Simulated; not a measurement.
Ga8As4P3 (charge +3): nudged elastic band (part 2 of 2)

Continued. System: Ga8As4P3 (defect cell, 15 atoms in the cell, total charge +3). Method: DFT PBE, scalar-relativistic, plane waves, PAW, no spin polarisation; cutoff 420 eV, 3×3×4 k-mesh, Gaussian smearing of 0.05 eV. The structure derives from a Materials Project entry. It belongs to a series of runs on one base structure; here: band between the two ends.

Geometry of the input (Å; fractional positions):
```
3.9763  -6.8872  0.0000
-3.9763  -6.8872  0.0000
0.0000  -4.5915  -6.4981
Ga 0.4988  0.4988  0.0036
Ga 0.9784  0.5551  -0.0117
Ga 0.5551  0.9784  -0.0117
Ga 0.9782  0.9782  -0.0114
Ga -0.0175  -0.0175  0.5524
Ga 0.5088  -0.0088  0.4911
Ga -0.0088  0.5088  0.4911
Ga 0.5089  0.5089  0.4909
P  0.6196  0.1305  0.1302
P  0.1305  0.6196  0.1302
P  0.6198  0.6198  0.1299
As 0.6225  0.6225  0.6324
As 0.1334  0.6139  0.6193
As 0.6139  0.1334  0.6193
As 0.1333  0.1333  0.6196
```

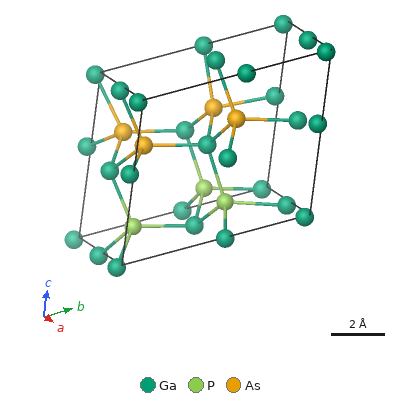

The starting structure (ball-and-stick view of the cell of the calculation, seen slightly off an axis).

```
SCF converged after 8 iterations
Free energy (F): -51977.426304 eV
Harris-Foulkes:  -51977.426304 eV  (|F-HF|=7.06e-9)
Internal energy: -51977.425577 eV  (E = F + TS)
E sigma→0 (E₀):  -51977.425941 eV
Entropy (-TS):   -0.000727 eV (-0.048 meV/atom)
Fermi energy:    6.412789 eV
--- Per-component energies (eV) ---
  E_band       = -1697.384269
  E_kinetic    = 1503.681366
  E_local      = -26562.020452  (includes V_loc(G=0)·N_el)
  E_nonlocal   = 811.674336
  E_hartree    = 12926.311005
  E_xc         = -1019.206452
  E_vxc        = -917.155780  (∫ρ·V_xc dr)
  E_paw        = -24959.473332  (= ΣΔE_a)
  E_vpaw       = -2386.193384  (= ΣTr[D̂ρ^β])
  E_aug_tail   = -0.000884  (compensation charges beyond the density's cutoff)
  E_ewald      = -14678.391163
  E_smearing   = -0.000727  (= −TS)
  E_closure    = -0.000000  (closes the sum)
  E_deformation_potential = 37.877197  (in the stress; not in F)
  Σ components = -51977.426304   (vs F -51977.426304, Δ=0.00e0)
--- Forces (eV/Å), atoms counted from 1 ---
  atom   1  Ga     0.00465401     0.01509838    -0.01708520
  atom   2  Ga     0.02131430    -0.00339960    -0.01961706
  atom   3  Ga    -0.00036028     0.00566354    -0.01878710
  atom   4  Ga    -0.03081832    -0.02510508    -0.02257956
  atom   5  Ga     0.00282772    -0.00084554     0.00641607
  atom   6  Ga    -0.00093594     0.00279022     0.00363108
  atom   7  Ga    -0.00717333    -0.00427676    -0.00474107
  atom   8  Ga    -0.00302582    -0.00247158    -0.00753277
  atom   9  P     -0.00165896     0.00950717     0.00094897
  atom  10  P     -0.01382645    -0.00847530     0.00663673
  atom  11  P      0.00063966    -0.00238134    -0.00270723
  atom  12  As     0.01373718     0.00856277     0.02457236
  atom  13  As     0.01312538     0.00610672     0.02334578
  atom  14  As    -0.00432671    -0.00595698     0.01771809
  atom  15  As     0.00584358     0.00519183     0.00976577
  max |Σ_I F_I| component: 1.60e-5 eV/Å
--- Band table (eV; the first three rows and the last of 19) ---
  k-point 0: bands = ["-28.5552", "-28.5368", "-28.5252", "-28.4766", "-28.4664", "-28.4635", "-28.4615", "-28.4476", "-28.4322", "-28.4289", "-28.3610", "-28.3592", "-28.3542", "-28.3527", "-28.3392", "-28.3379", "-28.3245", "-28.3231", "-28.3208", "-28.3187", "-8.6209", "-8.5977", "-8.5783", "-8.5383", "-8.4973", "-8.3395", "-8.2665", "-8.2573", "-8.2471", "-8.2379", "-8.2332", "-8.2287", "-8.2064", "-8.1904", "-8.1798", "-8.1575", "-8.1561", "-8.1476", "-8.1361", "-8.1211", "-8.0080", "-7.9807", "-7.9529", "-7.9408", "-7.9269", "-7.9238", "-7.9062", "-7.8979", "-7.8927", "-7.8641", "-7.8405", "-7.8315", "-7.7786", "-7.7496", "-7.7284", "-7.6586", "-7.6565", "-7.6228", "-7.5732", "-7.5636", "-5.5440", "-4.0994", "-4.0041", "-3.6795", "-3.6552", "-3.2558", "-3.0693", "-0.1115", "0.0790", "0.1862", "0.3959", "0.5986", "0.6593", "1.5814", "3.6470", "3.7265", "4.2882", "4.4317", "4.5277", "4.6605", "4.8724", "5.1981", "5.4193", "5.5199", "5.5449", "5.8029", "6.0559", "6.3672", "6.4573", "7.4503", "7.8732", "7.9756", "8.0884", "8.1388", "8.2633", "8.5226", "8.7499", "9.0649", "9.5372", "9.9664", "10.2628", "10.5798", "10.6725", "11.0106", "11.0291", "11.0477"]
  k-point 1: bands = ["-28.5552", "-28.5368", "-28.5252", "-28.4766", "-28.4664", "-28.4635", "-28.4615", "-28.4476", "-28.4322", "-28.4290", "-28.3610", "-28.3592", "-28.3542", "-28.3527", "-28.3392", "-28.3379", "-28.3245", "-28.3231", "-28.3208", "-28.3187", "-8.6207", "-8.5976", "-8.5781", "-8.5378", "-8.4973", "-8.3389", "-8.2658", "-8.2572", "-8.2466", "-8.2377", "-8.2329", "-8.2277", "-8.2058", "-8.1904", "-8.1794", "-8.1576", "-8.1549", "-8.1474", "-8.1360", "-8.1209", "-8.0085", "-7.9817", "-7.9535", "-7.9412", "-7.9271", "-7.9240", "-7.9064", "-7.8982", "-7.8928", "-7.8642", "-7.8414", "-7.8320", "-7.7791", "-7.7498", "-7.7286", "-7.6589", "-7.6574", "-7.6233", "-7.5733", "-7.5637", "-5.4007", "-4.2497", "-4.0622", "-3.7196", "-3.6920", "-3.4322", "-3.0392", "0.1856", "0.2095", "0.3335", "0.5982", "0.7357", "0.9419", "1.8114", "3.3146", "3.7797", "3.7890", "4.2251", "4.2440", "4.3475", "4.5432", "4.7813", "5.0714", "5.1621", "5.4119", "5.4156", "6.2443", "6.3142", "6.9636", "7.1462", "7.8000", "8.2355", "8.3700", "8.6356", "8.8702", "9.1064", "9.1396", "9.3302", "9.7873", "9.8656", "10.1779", "10.5888", "10.8936", "10.9200", "11.2783", "11.3888"]
  k-point 2: bands = ["-28.5552", "-28.5368", "-28.5252", "-28.4766", "-28.4664", "-28.4635", "-28.4615", "-28.4476", "-28.4322", "-28.4290", "-28.3610", "-28.3592", "-28.3542", "-28.3527", "-28.3392", "-28.3379", "-28.3245", "-28.3231", "-28.3208", "-28.3187", "-8.6205", "-8.5976", "-8.5778", "-8.5374", "-8.4972", "-8.3382", "-8.2651", "-8.2571", "-8.2461", "-8.2375", "-8.2325", "-8.2267", "-8.2052", "-8.1904", "-8.1789", "-8.1576", "-8.1539", "-8.1472", "-8.1358", "-8.1207", "-8.0090", "-7.9828", "-7.9542", "-7.9417", "-7.9273", "-7.9243", "-7.9065", "-7.8985", "-7.8929", "-7.8642", "-7.8424", "-7.8326", "-7.7796", "-7.7499", "-7.7288", "-7.6592", "-7.6582", "-7.6237", "-7.5733", "-7.5638", "-5.1484", "-4.6304", "-3.9994", "-3.7556", "-3.7042", "-3.5679", "-3.0452", "0.2032", "0.4089", "0.5245", "0.8774", "0.9827", "1.5047", "2.2948", "2.7060", "3.2077", "3.4561", "3.4713", "3.7791", "4.4159", "4.4510", "4.9098", "5.0084", "5.0734", "5.3019", "5.4671", "5.9513", "6.1671", "6.6093", "6.9426", "7.9125", "8.3983", "8.5412", "8.7202", "9.2084", "9.3934", "9.5561", "9.7536", "9.8839", "10.6645", "10.8170", "11.1540", "11.3739", "11.4352", "11.6355", "11.7978"]
  k-point 18: bands = ["-28.5552", "-28.5368", "-28.5252", "-28.4766", "-28.4664", "-28.4635", "-28.4615", "-28.4476", "-28.4322", "-28.4289", "-28.3609", "-28.3592", "-28.3542", "-28.3527", "-28.3392", "-28.3379", "-28.3245", "-28.3231", "-28.3207", "-28.3187", "-8.6205", "-8.5975", "-8.5776", "-8.5381", "-8.4971", "-8.3372", "-8.2640", "-8.2516", "-8.2444", "-8.2373", "-8.2360", "-8.2271", "-8.2067", "-8.1998", "-8.1702", "-8.1576", "-8.1533", "-8.1483", "-8.1416", "-8.1237", "-8.0051", "-7.9698", "-7.9543", "-7.9397", "-7.9319", "-7.9212", "-7.9123", "-7.8974", "-7.8955", "-7.8662", "-7.8429", "-7.8336", "-7.7798", "-7.7501", "-7.7289", "-7.6579", "-7.6562", "-7.6271", "-7.5731", "-7.5640", "-4.9463", "-4.5854", "-4.4149", "-3.9803", "-3.5422", "-3.4121", "-3.0628", "0.0659", "0.5221", "0.6119", "0.8923", "1.4978", "1.8272", "2.2305", "2.5398", "2.9955", "3.2765", "3.7338", "4.0530", "4.2140", "4.4223", "4.5550", "4.8246", "4.9068", "5.0436", "5.2449", "5.4188", "5.9465", "6.9088", "7.1472", "7.5733", "8.5528", "8.6183", "9.1164", "9.4496", "9.6922", "9.9345", "10.1945", "10.2698", "10.5274", "10.8154", "10.9767", "11.1731", "11.3493", "11.4965", "11.6887"]
this run last wrote the band of iteration 9 to [file]
--- NEB band (5 images, 9 band iterations, 273 SCF iterations) ---
  forward barrier  = 1.445051 eV
  backward barrier = 1.445051 eV
  lagrangian_above_aufbau_ev (what the smearing adds, to first order; not taken off the barriers): saddle image -0.000192 eV, end points -0.003568 and -0.003568 eV
  energies are F+E_penalty+E_count in eV, relative to image 0
  image     s (Å)  Δ vs image 0  max|band force component| (eV/Å)
      0    0.0000      0.000000                                 —
      1    1.3434      0.715603                          7.891e-3
  *   2    2.6867      1.445051                          3.401e-2
      3    4.0299      0.713327                          7.209e-3
      4    5.3731     -0.000000                                 —
  highest-image geometry (image 2):
  cell:  # Å, volume = 355.9092 Å³
    - [3.9763283417, -6.8872027154, 0.0]
    - [-3.9763283417, -6.8872027154, 0.0]
    - [0.0, -4.5914684769, -6.4980656026]
  atoms:
    - { symbol: Ga, position: [0.46931137914128707, 0.5226522330909259, -0.003618774565712324] }
    - { symbol: Ga, position: [1.0127919752025416, 0.5214474111240596, -0.0032441922735895676] }
    - { symbol: Ga, position: [0.5462850237642228, 0.9586472958815612, -0.050281513019882124] }
    - { symbol: Ga, position: [1.0054933335906917, 0.9680313018156321, 0.019630608364503914] }
    - { symbol: Ga, position: [0.047117818890157814, 0.007241240745090249, 0.4803468849195309] }
    - { symbol: Ga, position: [0.46464165607710145, 0.007778991916217781, 0.48048541566796993] }
    - { symbol: Ga, position: [-0.035658934888274235, 0.5328954487361107, 0.5382599255317958] }
    - { symbol: Ga, position: [0.5216353687413338, 0.4782172952031467, 0.4785586200452849] }
    - { symbol: P, position: [0.33376981925287, 0.15406752953962857, 0.17807199855281264] }
    - { symbol: P, position: [0.10592665355387915, 0.6153995494358414, 0.1730977416946547] }
    - { symbol: P, position: [0.649152494044822, 0.5871086331980663, 0.1153028195118008] }
    - { symbol: As, position: [0.5997231452885439, 0.6285605064799855, 0.6216799421481728] }
    - { symbol: As, position: [0.1501097038504157, 0.6280381680902495, 0.6219413955874448] }
    - { symbol: As, position: [0.6658963070659405, 0.10733695319759629, 0.5608929081394529] }
    - { symbol: As, position: [0.08875708322446604, 0.15753026834588754, 0.6640177395457602] }
```

The last band as extended XYZ (Å, eV, eV/Å)
```
15
Lattice="3.9763 -6.8872 0.0000 -3.9763 -6.8872 0.0000 0.0000 -4.5915 -6.4981" Properties=species:S:1:pos:R:3:forces:R:3 image=0 energy=-51978.87136
Ga    0.0000   -6.8876   -0.0237    0.0000   0.0015   0.0027
Ga    1.6834  -10.5076    0.0762    0.0020  -0.0002   0.0013
Ga   -1.6834  -10.5076    0.0762   -0.0020  -0.0002   0.0013
Ga    0.0000  -13.4213    0.0740    0.0000  -0.0022   0.0042
Ga    0.0000   -2.2954   -3.5896    0.0000  -0.0024   0.0003
Ga    2.0584   -5.6985   -3.1911   -0.0037   0.0019  -0.0008
Ga   -2.0584   -5.6985   -3.1911    0.0037   0.0019  -0.0008
Ga    0.0000   -9.2638   -3.1896    0.0000   0.0013  -0.0004
P     1.9448   -5.7643   -0.8458    0.0015   0.0020  -0.0015
P    -1.9448   -5.7643   -0.8458   -0.0015   0.0020  -0.0015
P     0.0000   -9.1341   -0.8444    0.0000  -0.0016  -0.0025
As    0.0000  -11.4780   -4.1095    0.0000  -0.0026  -0.0001
As   -1.9107   -7.9905   -4.0245   -0.0013  -0.0005  -0.0015
As    1.9107   -7.9905   -4.0245    0.0013  -0.0005  -0.0015
As    0.0000   -4.6805   -4.0260    0.0000  -0.0005   0.0006
15
Lattice="3.9763 -6.8872 0.0000 -3.9763 -6.8872 0.0000 0.0000 -4.5915 -6.4981" Properties=species:S:1:pos:R:3:forces:R:3 image=1 energy=-51978.15575
Ga   -0.1050   -6.7608   -0.0098    0.0829   0.1286  -0.0385
Ga    1.8113  -10.5950    0.0461   -0.1967   0.0109   0.0256
Ga   -1.5589  -10.2278    0.3363    0.0583  -0.0375   0.0127
Ga   -0.2371  -13.2972   -0.1587   -0.4797   0.4978  -0.0411
Ga    0.1127   -2.5413   -3.4315   -0.0871   0.1072  -0.3489
Ga    1.9196   -5.5204   -3.1797    0.0848  -0.0072  -0.0717
Ga   -2.1922   -5.8533   -3.3903    0.0425   0.1124   0.1235
Ga    0.1649   -9.1916   -3.1023   -0.0528  -0.0603   0.0137
P     1.4144   -5.0526   -0.9050    0.7443  -0.9212   0.2838
P    -2.0787   -5.8225   -1.0249   -0.0933   0.0028   0.1097
P     0.2025   -9.0422   -0.7496   -0.0890   0.0675  -0.0034
As   -0.0715  -11.3830   -4.0861    0.0138  -0.0089  -0.0491
As   -1.8639   -8.1773   -4.0294    0.0094   0.1084   0.0196
As    2.1600   -7.9394   -3.6885   -0.1055   0.0215  -0.0414
As   -0.1753   -4.8170   -4.3058    0.0680  -0.0220   0.0054
15
Lattice="3.9763 -6.8872 0.0000 -3.9763 -6.8872 0.0000 0.0000 -4.5915 -6.4981" Properties=species:S:1:pos:R:3:forces:R:3 image=2 energy=-51977.42630
Ga   -0.2121   -6.8152    0.0235    0.0047   0.0151  -0.0171
Ga    1.9537  -10.5517    0.0211    0.0213  -0.0034  -0.0196
Ga   -1.6397  -10.1339    0.3267   -0.0004   0.0057  -0.0188
Ga    0.1490  -13.6822   -0.1276   -0.0308  -0.0251  -0.0226
Ga    0.1586   -2.5799   -3.1213    0.0028  -0.0008   0.0064
Ga    1.8166   -5.4598   -3.1222   -0.0009   0.0028   0.0036
Ga   -2.2608   -5.8960   -3.4976   -0.0072  -0.0043  -0.0047
Ga    0.1726   -9.0835   -3.1097   -0.0030  -0.0025  -0.0075
P     0.7146   -4.1774   -1.1571   -0.0017   0.0095   0.0009
P    -2.0258   -5.7627   -1.1248   -0.0138  -0.0085   0.0066
P     0.2467   -9.0438   -0.7492    0.0006  -0.0024  -0.0027
As   -0.1147  -11.3139   -4.0397    0.0137   0.0086   0.0246
As   -1.9004   -8.2149   -4.0414    0.0131   0.0061   0.0233
As    2.2210   -7.9007   -3.6447   -0.0043  -0.0060   0.0177
As   -0.2735   -4.7450   -4.3148    0.0058   0.0052   0.0098
15
Lattice="3.9763 -6.8872 0.0000 -3.9763 -6.8872 0.0000 0.0000 -4.5915 -6.4981" Properties=species:S:1:pos:R:3:forces:R:3 image=3 energy=-51978.15803
Ga   -0.3180   -6.9132    0.0467   -0.0865  -0.1719   0.0238
Ga    2.0487  -10.4853   -0.0102    0.1475   0.0085  -0.0383
Ga   -1.6826  -10.0140    0.3359   -0.0055   0.0739   0.0122
Ga    0.2929  -14.2127   -0.1579    0.1963  -0.6653  -0.0393
Ga    0.1571   -2.4607   -3.1781    0.0349   0.0766  -0.0693
Ga    1.8276   -5.5190   -3.4323    0.0498  -0.1291  -0.3489
Ga   -2.1894   -5.8580   -3.3910    0.1181  -0.0179   0.1236
Ga    0.0751   -9.0370   -3.1029   -0.0791  -0.0171   0.0148
P     0.3088   -3.1342   -0.9041   -0.4225   1.1007   0.2833
P    -2.1032   -5.7774   -1.0251   -0.0446  -0.0815   0.1088
P     0.2254   -9.0809   -0.7503    0.0131  -0.1082  -0.0043
As   -0.0638  -11.3017   -4.0293    0.0981  -0.0465   0.0176
As   -1.9395   -8.1444   -4.0866   -0.0011   0.0144  -0.0476
As    2.1565   -7.9348   -3.6885   -0.0343  -0.1029  -0.0430
As   -0.2866   -4.6266   -4.3053    0.0157   0.0664   0.0067
15
Lattice="3.9763 -6.8872 0.0000 -3.9763 -6.8872 0.0000 0.0000 -4.5915 -6.4981" Properties=species:S:1:pos:R:3:forces:R:3 image=4 energy=-51978.87136
Ga   -0.3048   -7.0640    0.0762    0.0020  -0.0002   0.0013
Ga    1.9882  -10.3312   -0.0237    0.0000   0.0015   0.0027
Ga   -1.9882   -9.9777    0.0740    0.0000  -0.0022   0.0042
Ga    0.3048  -13.9512    0.0762   -0.0020  -0.0002   0.0013
Ga    0.0703   -2.2549   -3.1911   -0.0037   0.0019  -0.0008
Ga    1.9882   -5.7390   -3.5896    0.0000  -0.0024   0.0003
Ga   -1.9882   -5.8202   -3.1896    0.0000   0.0013  -0.0004
Ga   -0.0703   -9.1421   -3.1911    0.0037   0.0019  -0.0008
P    -0.0433   -2.3207   -0.8458    0.0015   0.0020  -0.0014
P    -1.9882   -5.6905   -0.8444    0.0000  -0.0016  -0.0025
P     0.0433   -9.2079   -0.8458   -0.0015   0.0020  -0.0014
As    0.0774  -11.4341   -4.0245   -0.0013  -0.0005  -0.0015
As   -1.9882   -8.0344   -4.1095    0.0000  -0.0026  -0.0001
As    1.9882   -8.1241   -4.0260    0.0000  -0.0004   0.0005
As   -0.0774   -4.5469   -4.0245    0.0013  -0.0005  -0.0015
```

Summary

- outcome: converged
- highest image above the start: 1.445 eV
- highest image above the end: 1.445 eV
- electrons treated: 176
- wall time: 13 min (CPU time 40 min)
- peak memory: 2.5 GiB

Notes

The order of the saddle point was not checked.

Hardware used: 4 threads of Intel Xeon Platinum 8259CL (Skylake/Cascade Lake). The host was shared with other jobs. The program was a development build.
